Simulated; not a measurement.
A series of calculations on Ge2Sb2Te5

### Relaxation

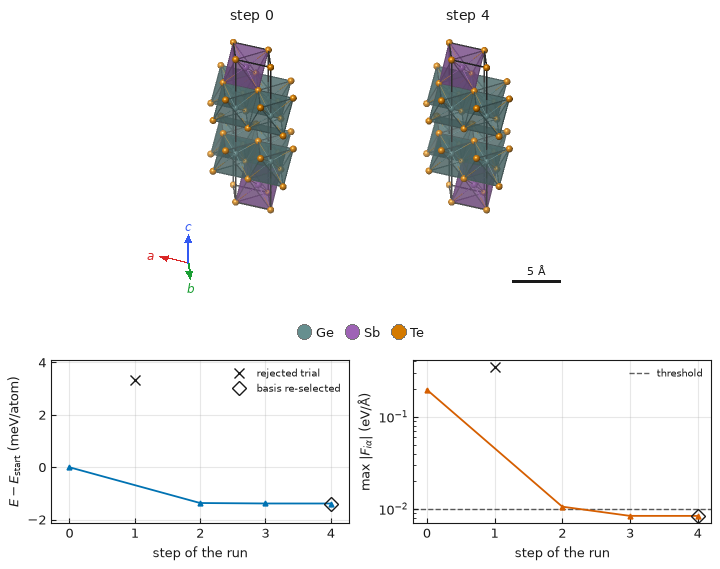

First and last geometry of a relaxation of crystalline Ge2Sb2Te5 (set up in P-3m1), with the history of the run. The picture is a polyhedral view of the cell of the calculation, seen from a free direction.

Case: volume × 0.88, shape and atoms relaxed.

All numbers below come from an electronic-structure code, DFT PBE, scalar-relativistic, plane waves, PAW. (plane-wave cutoff 420 eV; k-point mesh 12 × 12 × 2; occupations gaussian; smearing width 0.1 eV; no spin polarisation; cell relaxed at fixed volume; force threshold 0.01 eV/Å; at most 30 steps)

Did the run converge, and what did it change?

Answer. It converged. After 2 accepted moves (4 points after the start) the energy has fallen by 1.4 meV per atom. Largest force component: 0.2 eV/Å at the start, 0.0084 eV/Å at the end. The pressure goes from 5.32 to 4.85 GPa. The line search rejected the trial step at point 1 of the run, counted from 0. The SCF was repeated once at an unchanged geometry on a basis and grid sized afresh for the cell, which shifted the energy by less than 0.05 meV per atom at most. The largest moves relative to the cell, 0.050 Å, are those of Te atoms. By element the largest moves are Te 0.050 Å, Sb 0.017 Å, Ge 0.012 Å. The drawn cell changes at constant volume: a = b 4.146 → 4.151 Å (+0.1 %), c 16.817 → 16.773 Å (−0.3 %). Near-neighbour distances that change, for instance: Ge–Te 3.116 → 3.091 Å, Sb–Te 2.959 → 2.978 Å, Ge–Te 2.775 → 2.788 Å, Sb–Te 3.103 → 3.113 Å. The space group stays P-3m1 (No. 164). Cost: 120 s on 2 threads of Intel(R) Xeon(R) Platinum 8375C CPU @ 2.90GHz (Ice Lake), on a shared host, peak memory 1 GiB.

```csv
step,"E − E(0), meV/atom","largest force component, eV/Å","pressure, GPa",note
0,0.00,0.1972,5.32,
1,3.35,0.3460,4.32,rejected
2,-1.36,0.0106,4.85,
3,-1.38,0.0084,4.85,
4,-1.38,0.0084,4.85,"same geometry, new basis"
```

Limits of the set-up: without a dispersion correction the spacing of layers or molecules that only dispersion holds together is unreliable.

### Relaxation

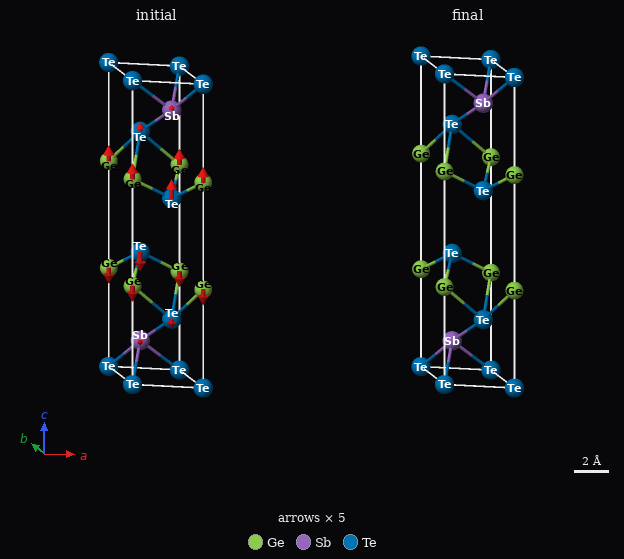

The structure of solid Ge2Sb2Te5 (set up in P-3m1) before (left) and after (right) a relaxation, at one scale. The red arrows give the displacements (the part carried along by the change of the cell is left out), 5 times their true length.

Style: ball-and-stick. Shown: the cell of the calculation, slightly off an axis.

Case: volume × 1.06, shape and atoms relaxed.

All numbers below come from DFT PBE, scalar-relativistic, plane waves, PAW.

Input file:
```yaml
crystal:
  lattice:
    - [4.2986696424, 0.0, 0.0]
    - [-2.1493348212, 3.7227571128, 0.0]
    - [0.0, 0.0, 18.8405180093]
  atoms:
    - { symbol: Ge, position: [0.0, 0.0, 0.3240791748] }
    - { symbol: Ge, position: [0.0, 0.0, 0.6759208252] }
    - { symbol: Sb, position: [0.3333333333, 0.6666666667, 0.1090719594] }
    - { symbol: Sb, position: [0.6666666667, 0.3333333333, 0.8909280406] }
    - { symbol: Te, position: [0.0, 0.0, 0.0] }
    - { symbol: Te, position: [0.3333333333, 0.6666666667, 0.7970847921] }
    - { symbol: Te, position: [0.6666666667, 0.3333333333, 0.2029152079] }
    - { symbol: Te, position: [0.3333333333, 0.6666666667, 0.3999993632] }
    - { symbol: Te, position: [0.6666666667, 0.3333333333, 0.6000006368] }
basis:
  ecutwfc: 420
kpoints:
  mp_grid: { grid: [12, 12, 2] }
hamiltonian:
  xc: pbe
scf:
  occupations: { method: gaussian, width: 0.1 }
output:
  forces: true
  stress: true
  eigenvalues: true
relax:
  adjacent_minimum: "off"
  f_tol: 0.01
  max_steps: 30
  cell: { stress_tol: 0.1, fix: [volume] }
```

Launched with:
```bash
dft run input.yaml --threads 2 --pin off --max-ram 5120MiB --backend cpu --events-out ev --progress --plain --runs-dir out
```

Summarise the run.

Answer. The largest moves relative to the cell, 0.24 Å, are those of Te8 and Te9. Te8 goes along −c. By element the largest moves are Te 0.24 Å, Ge 0.20 Å, Sb 0.06 Å. The drawn cell changes at constant volume: a = b 4.299 → 4.252 Å (−1.1 %), c 18.841 → 19.253 Å (+2.2 %). Near-neighbour distances that change, for instance: Ge1–Te7 3.372 → 3.330 Å, Sb3–Te5 3.222 → 3.192 Å, Ge1–Te8 2.865 → 2.835 Å, Sb3–Te7 3.047 → 3.018 Å. The space group stays P-3m1 (No. 164). Over 5 accepted moves (6 points after the start) the energy falls by 3.7 meV per atom. The largest force component goes from 0.17 to 0.0041 eV/Å. Pressure: −1.33 GPa at the start and −0.11 GPa at the end. The SCF was repeated once at an unchanged geometry on a basis and grid sized afresh for the cell, which shifted the energy by less than 0.05 meV per atom at most. Cost: 3.2 min on 2 threads of Intel(R) Xeon(R) Platinum 8375C CPU @ 2.90GHz (Ice Lake), with other jobs on the host, peak memory 1.1 GiB.

Limits of the set-up: without a dispersion correction the spacing of layers or molecules that only dispersion holds together is unreliable.

### A change

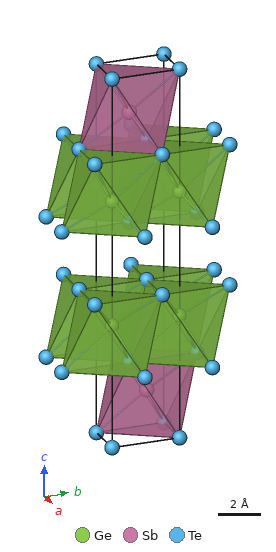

Reference structure: crystalline Ge2Sb2Te5 (set up in P-3m1). Style: polyhedral. Shown: the cell of the calculation, slightly off an axis.

Theory: DFT PBE, scalar-relativistic, plane waves, PAW. (plane-wave cutoff 420 eV; k-point mesh 12 × 12 × 2; occupations gaussian; smearing width 0.1 eV; no spin polarisation)

Change: The volume is changed by +6.0 %. The cell's shape and the atoms are relaxed at that volume.

**What is the effect?**

It costs 1.1 meV per atom. Cell: a = b 4.264 → 4.252 Å (−0.3 %), c 18.066 → 19.253 Å (+6.6 %). Volume +6.0 %. The largest moves relative to the cell, 0.44 Å, are those of Te atoms. Largest moves by element: Te 0.44 Å, Ge 0.35 Å, Sb 0.12 Å. Among the bonded contacts that change: Ge–Te 3.318 → 3.330 Å, Ge–Te 2.839 → 2.835 Å. The space group stays P-3m1 (No. 164).

The changed structure in the same view:

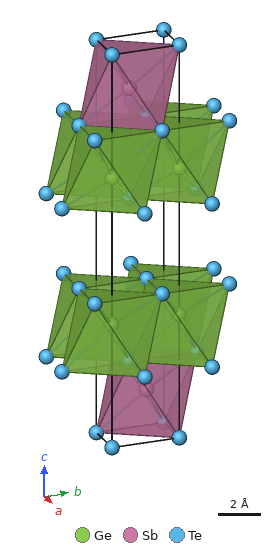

Limits of the set-up: without a dispersion correction the spacing of layers or molecules that only dispersion holds together is unreliable.
